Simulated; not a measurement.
# Calculations on TaO2

Part 1: Relaxation

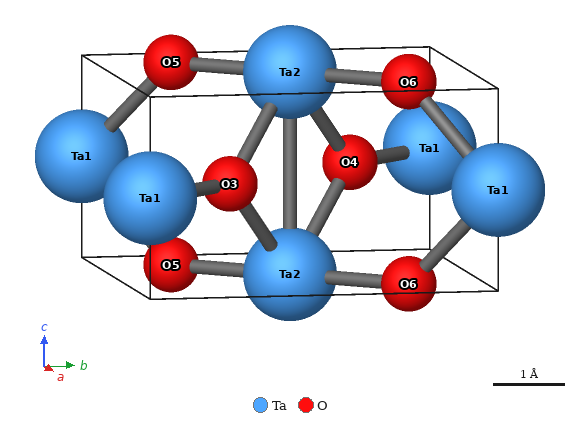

Crystalline TaO₂ (set up in P4_2/mnm), before the relaxation. Style: ball-and-stick. Shown: the cell of the calculation, slightly off an axis.

The calculation used DFT r2SCAN, scalar-relativistic, plane waves, PAW.

Input
```yaml
crystal:
  lattice:
    - [5.007146, 0.0, 0.0]
    - [0.0, 5.007146, 0.0]
    - [0.0, 0.0, 2.876101]
  atoms:
    - { symbol: Ta, position: [0.0, 0.0, 0.5] }
    - { symbol: Ta, position: [0.5, 0.5, 0.0] }
    - { symbol: O, position: [0.714724, 0.285276, 0.5] }
    - { symbol: O, position: [0.285276, 0.714724, 0.5] }
    - { symbol: O, position: [0.214724, 0.214724, 0.0] }
    - { symbol: O, position: [0.785276, 0.785276, 0.0] }
basis:
  ecutwfc: 500
kpoints:
  mp_grid: { grid: [8, 8, 12] }
hamiltonian:
  xc: r2scan
scf:
  occupations: { method: gaussian, width: 0.1 }
output:
  forces: true
  stress: true
  eigenvalues: true
relax:
  adjacent_minimum: "off"
  f_tol: 0.005
  max_steps: 80
  cell: { stress_tol: 0.05 }
```

Run as
```bash
dft run input.yaml --threads 1 --pin off --max-ram 2560MiB --backend cpu --events-out ev --progress --plain --runs-dir out
```

What does the optimiser find from here?

Over 4 accepted moves (5 points after the start) the energy falls by 6.8 meV per atom. Largest force component: 0.028 eV/Å at the start, under 0.0001 eV/Å at the end. The pressure goes from −6.82 to 0.01 GPa. The SCF was repeated once at an unchanged geometry on a basis and grid sized afresh for the cell, which shifted the energy by 0.2 meV per atom at most. The largest moves relative to the cell, 0.006 Å, are those of O3, O4, O5 and O6. O5 goes along [1 1 0]. Ta stays in place. The drawn cell changes as follows: a = b 5.007 → 4.968 Å (−0.8 %), c 2.876 → 2.846 Å (−1.1 %); the volume changes by −2.6 %. Some distances before and after: Ta1–Ta1 2.876 → 2.846 Å, Ta1–O3 2.020 → 1.999 Å, Ta1–O5 2.093 → 2.078 Å. The space group stays P4_2/mnm (No. 136).

Step by step:

| step | E − E(0), meV/atom | largest force component, eV/Å | pressure, GPa | volume, Å³/atom | note |
| --- | --- | --- | --- | --- | --- |
| 0 | 0.00 | 0.0284 | -6.82 | 12.018 |  |
| 1 | -6.31 | 0.0366 | 1.87 | 11.629 |  |
| 2 | -6.99 | 0.0278 | 0.00 | 11.710 |  |
| 3 | -7.02 | 0.0113 | -0.04 | 11.709 |  |
| 4 | -7.02 | 0.0001 | 0.00 | 11.708 |  |
| 5 | -6.83 | 0.0000 | 0.01 | 11.708 | same geometry, new basis |

The end point in the same view:

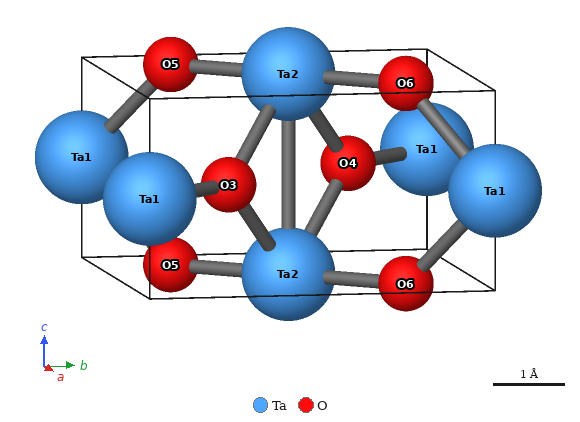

Part 2: A change

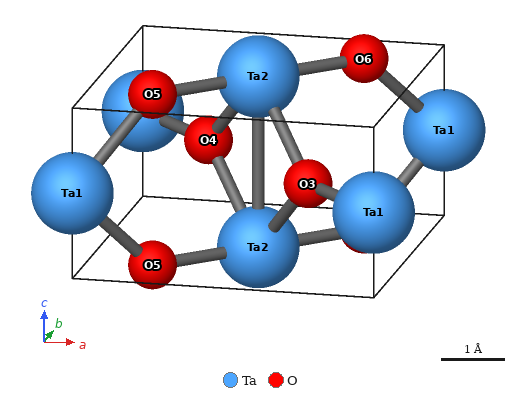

Reference structure: a crystal of TaO2 (set up in P4_2/mnm). Style: ball-and-stick. Shown: the cell of the calculation, slightly off an axis.

Theory: DFT r2SCAN, scalar-relativistic, plane waves, PAW. Settings: plane-wave cutoff 500 eV; k-point mesh 8 × 8 × 12; occupations gaussian; smearing width 0.1 eV; no spin polarisation.

Change: The volume is changed by +3.0 %. The cell's shape and the atoms are relaxed at that volume.

Input
```yaml
crystal:
  lattice:
    - [5.0176466474, 0.0, 0.0]
    - [0.0, 5.0176466474, 0.0]
    - [0.0, 0.0, 2.8738951246]
  atoms:
    - { symbol: Ta, position: [0.0, 0.0, 0.5] }
    - { symbol: Ta, position: [0.5, 0.5, 0.0] }
    - { symbol: O, position: [0.7155708198, 0.2844291802, 0.5] }
    - { symbol: O, position: [0.2844291802, 0.7155708198, 0.5] }
    - { symbol: O, position: [0.2155708198, 0.2155708198, 0.0] }
    - { symbol: O, position: [0.7844291802, 0.7844291802, 0.0] }
basis:
  ecutwfc: 500
kpoints:
  mp_grid: { grid: [8, 8, 12] }
hamiltonian:
  xc: r2scan
scf:
  occupations: { method: gaussian, width: 0.1 }
output:
  forces: true
  stress: true
  eigenvalues: true
relax:
  adjacent_minimum: "off"
  f_tol: 0.01
  max_steps: 30
  cell: { stress_tol: 0.1, fix: [volume] }
```

Run as
```bash
dft run input.yaml --threads 1 --pin off --max-ram 2560MiB --backend cpu --events-out ev --progress --plain --runs-dir out
```

> What does the calculation give for the changed structure?

The drawn cell changes as follows: a = b 4.968 → 5.014 Å (+0.9 %), c 2.846 → 2.878 Å (+1.1 %); the volume changes by +3.0 %. The largest moves relative to the cell, 0.004 Å, are those of O3, O4, O5 and O6. O5 goes along [−1 −1 0]. Ta stays in place. Some distances before and after: Ta–Ta 2.846 → 2.878 Å, O–Ta 1.999 → 2.021 Å, O–Ta 2.078 → 2.096 Å. The space group stays P4_2/mnm (No. 136). The energy rises by 8.7 meV per atom. Pressure: 0.0 GPa before, −7.7 GPa after.

Part 3: A change

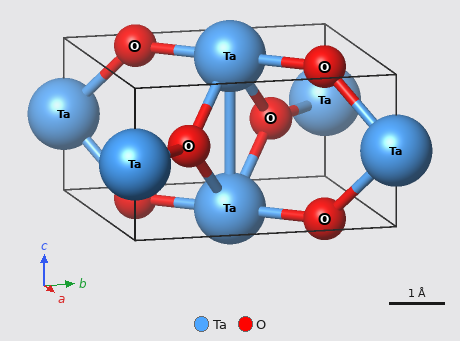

Reference structure: a crystal of TaO2 (set up in P4_2/mnm). A ball-and-stick model of the cell of the calculation, seen slightly off an axis.

Theory: DFT r2SCAN, scalar-relativistic, plane waves, PAW. (plane-wave cutoff 500 eV; k-point mesh 8 × 8 × 12; occupations gaussian; smearing width 0.1 eV; no spin polarisation)

The variant: The volume is changed by −12.0 %. The cell's shape and the atoms are relaxed at that volume.

Q: What does the calculation give for the changed structure?

A: It costs 184 meV per atom. Pressure: 0.0 GPa before, 47.0 GPa after. The drawn cell changes as follows: a = b 4.968 → 4.780 Å (−3.8 %), c 2.846 → 2.706 Å (−4.9 %); the volume changes by −12.0 %. The largest moves relative to the cell, 0.014 Å, are those of O atoms. Ta stays in place. Some distances before and after: Ta–Ta 2.846 → 2.706 Å, O–Ta 1.999 → 1.909 Å, O–Ta 2.078 → 1.998 Å. The space group stays P4_2/mnm (No. 136).

The changed structure in the same view:

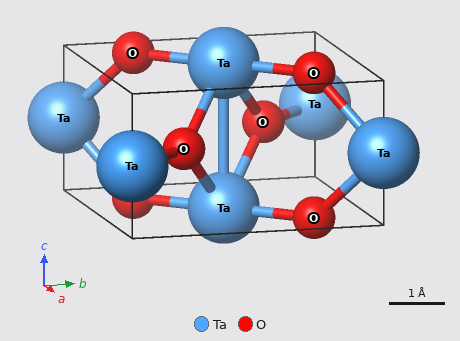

Wall-clock times with 6 atoms in the input: r2SCAN fixed-volume relaxation (2 runs), 78 s to 2.3 min each; r2SCAN cell relaxation, 3 min; r2SCAN single point, 4.7 min. They ran on one thread of AMD EPYC 7R43 (Zen 3) or Intel Xeon Platinum 8488C (Sapphire Rapids). This isn't a like-for-like benchmark. The hosts were shared, and the program was a development build.
